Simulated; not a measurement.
System: BiTeBr, space group P3m1 (No. 156), 3 atoms in the cell, relaxed with r2SCAN+rVV10; a = 4.284 Å, c = 6.610 Å (hexagonal axes). Starting point: r2SCAN, built-in PAW set, no spin polarisation, no spin-orbit coupling, 6×6×2 k mesh, 500 eV cutoff, fixed occupations. Many-body step: G0W0 with empty bands 170, screening cutoff 80 eV and frequency treatment contour deformation.

In r2SCAN the smallest gap over these k points is 1.46 eV, with direct gaps of 1.46 eV at A, 2.63 eV at Γ and 2.79 eV at M.

**What does G0W0 give?**

Over the k points that were corrected, the smallest gap goes from 1.46 eV in r2SCAN (direct at A) to 1.81 eV in G0W0 (direct at A), a change of +0.35 eV (+24 %). Counted from the valence top, the lowest empty level moves by +0.35 eV at A, +0.39 eV at Γ and +0.37 eV at M; over the 10 points that were corrected the shifts run from +0.35 to +0.46 eV: a spread of 0.11 eV on a mean of 0.40 eV, so one scissor shift describes this level only roughly. Down to 1.6 eV under the top, the filled levels drop by about 0.05 eV more for each eV of depth, so the valence band is stretched by about 5 %.

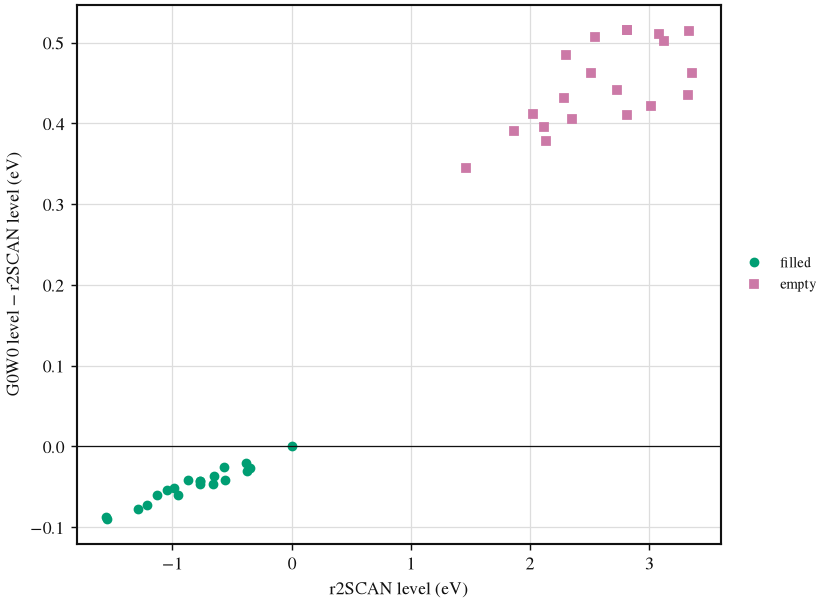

Change of each level from r2SCAN to G0W0 against its r2SCAN energy, both sets counted from their own valence top.

| k point | r2SCAN direct gap (eV) | G0W0 direct gap (eV) |
| --- | --- | --- |
| A | 1.46 | 1.81 |
| Γ | 2.63 | 3.07 |
| M | 2.79 | 3.22 |

The k mesh is coarse (spacing up to 0.48 Å⁻¹), so the values aren't converged. Spin-orbit coupling is left out, which matters for Bi, Te and Br. The PAW data sets were made with another functional. The cell comes from a database of computed structures, and whether it is the stable form of this composition wasn't checked. Bands, cutoffs and mesh are finite, so these values aren't at the basis limit.

Run time: the run behind this (3 atoms in its input) needed 69 s of wall time on 2 threads of Intel Xeon Platinum 8488C (Sapphire Rapids), with a peak memory of 0.89 GiB. Command: `dft run input.yaml --threads 2 --pin off --max-ram 3686MiB --backend cpu --events-out ev --progress --plain --runs-dir out`. The host was shared with other jobs. The program was a development build.
